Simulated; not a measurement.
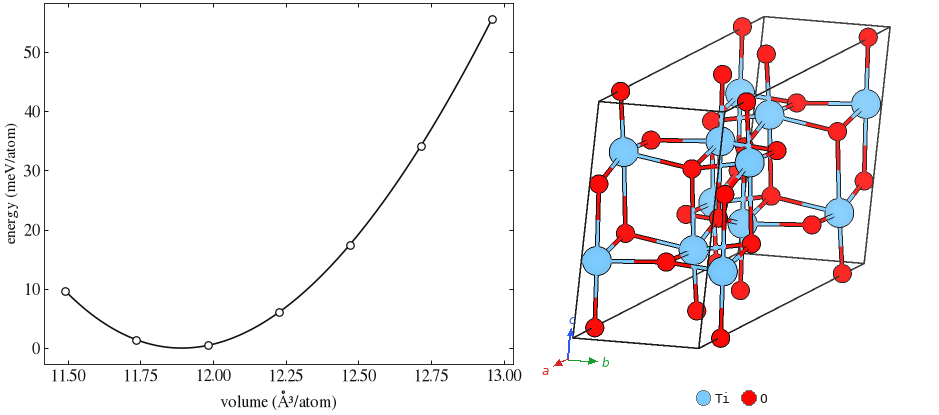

Plotted: energy against volume for TiO₂, space group C2/m (No. 12). The conventional cell is drawn beside the plot.

The given structure:
```yaml
crystal:
  lattice:
    - [6.15358, -1.88347, 0.00000]
    - [6.15358, 1.88347, 0.00000]
    - [-1.92833, 0.00000, 6.32897]
  atoms:
    - { symbol: Ti, position: [0.90007, 0.90007, 0.28960] }
    - { symbol: Ti, position: [0.19529, 0.19529, 0.28376] }
    - { symbol: Ti, position: [0.09993, 0.09993, 0.71040] }
    - { symbol: Ti, position: [0.80471, 0.80471, 0.71624] }
    - { symbol: O, position: [0.36193, 0.36193, 0.29340] }
    - { symbol: O, position: [0.26349, 0.26349, 0.65250] }
    - { symbol: O, position: [0.86719, 0.86719, 0.99529] }
    - { symbol: O, position: [0.73651, 0.73651, 0.34750] }
    - { symbol: O, position: [0.94165, 0.94165, 0.63002] }
    - { symbol: O, position: [0.13281, 0.13281, 0.00471] }
    - { symbol: O, position: [0.63807, 0.63807, 0.70660] }
    - { symbol: O, position: [0.05835, 0.05835, 0.36998] }
```

Method: plane-wave DFT, no spin polarisation; energies at scaled volumes of the given cell, shape and fractions fixed, counted from the fit's minimum, third-order Birch-Murnaghan fit. Level: r2SCAN.

k mesh 8×8×4; occupations Fermi–Dirac; smearing width 0.05 eV; potentials built-in PAW; wave cutoff 500 eV; density cutoff 2000 eV.

From this curve and the settings, what does the calculation give for the pressure at the same points?

The pressure falls from 7.93 GPa at volume 11.49 Å³/atom to −15.47 GPa at 12.96 Å³/atom, and changes sign near 11.90 Å³/atom.

| volume (Å³/atom) | pressure (GPa) |
| --- | --- |
| 11.49 | 7.93 |
| 11.74 | 2.92 |
| 11.98 | −1.58 |
| 12.23 | −5.63 |
| 12.47 | −9.27 |
| 12.71 | −12.54 |
| 12.96 | −15.47 |

Caveats: the atomic fractions, and in a volume scan the shape, are frozen while scaling, which makes layered, chain and framework solids too stiff.

Time and hardware: the r2SCAN equation of state behind this (12 atoms in its input) took 4 min on 2 threads of AMD EPYC 7B13 (Zen 3). The host was shared, so the time is rough. The program was a development build.
